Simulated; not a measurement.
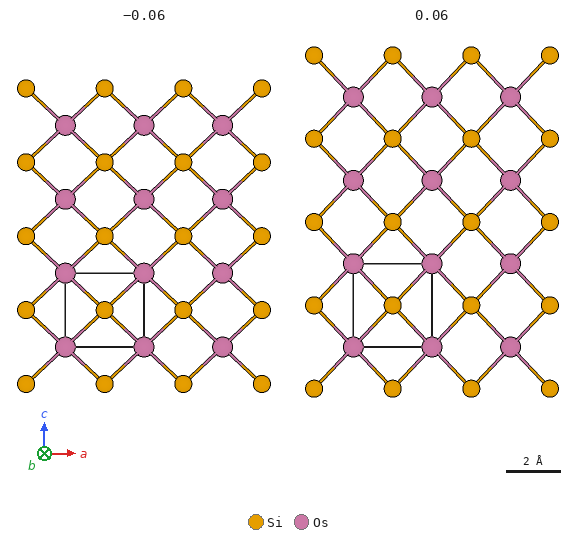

Crystalline SiOs (set up in Pm-3m), under strain along c alone (the other axes held, atoms fixed by symmetry), with energies (extrapolated to zero smearing) counted from the relaxed crystal, which is the row at zero. The picture shows the first and the last member. Style: ball-and-stick. Shown: the cell of the calculation, repeated 2 × 1 × 3 with one cell outlined, along the b axis.

Computed with an electronic-structure code: DFT r2SCAN, scalar-relativistic, plane waves, PAW. Settings: plane-wave cutoff 500 eV; k-point mesh 14 × 14 × 14; occupations gaussian; smearing width 0.1 eV; no spin polarisation.

```tsv
strain	energy (meV/atom)	a (Å)	c (Å)
−0.06	103.78	2.936	2.760
−0.04	43.34	2.936	2.818
−0.02	10.14	2.936	2.877
0.0	0.00	2.936	2.936
0.02	?	?	?
0.04	35.23	2.936	3.053
0.06	75.30	2.936	3.112
```

Question: Estimate the missing row from the others, and compare with the calculation.

Answer: A parabola through three neighbouring rows (0.0, 0.04, 0.06) gives, with Lagrange weights, (0.3333)(0.00) + (1.0000)(35.23) + (−0.3333)(75.30) = 10.13 meV/atom. The calculation gives 9.30 meV/atom (a = 2.936 Å, c = 2.994 Å). The estimate is 0.83 meV/atom too high. From the first member to the last: Os–Os 2.760 → 3.112 Å, Si–Si 2.760 → 3.112 Å, Os–Si 2.493 → 2.594 Å.

The whole series:

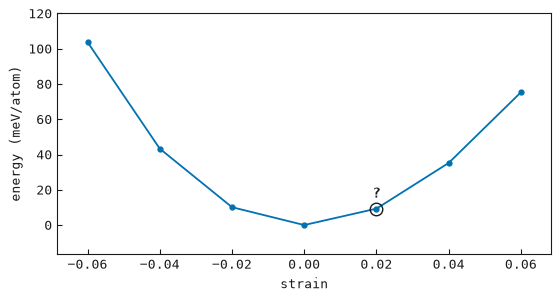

Time and hardware: 7 of the runs behind this (r2SCAN single point; inputs of 2 atoms) took 6.6 to 18 s of wall time each (median 15 s), on one thread (processor not recorded). The program was a development build.
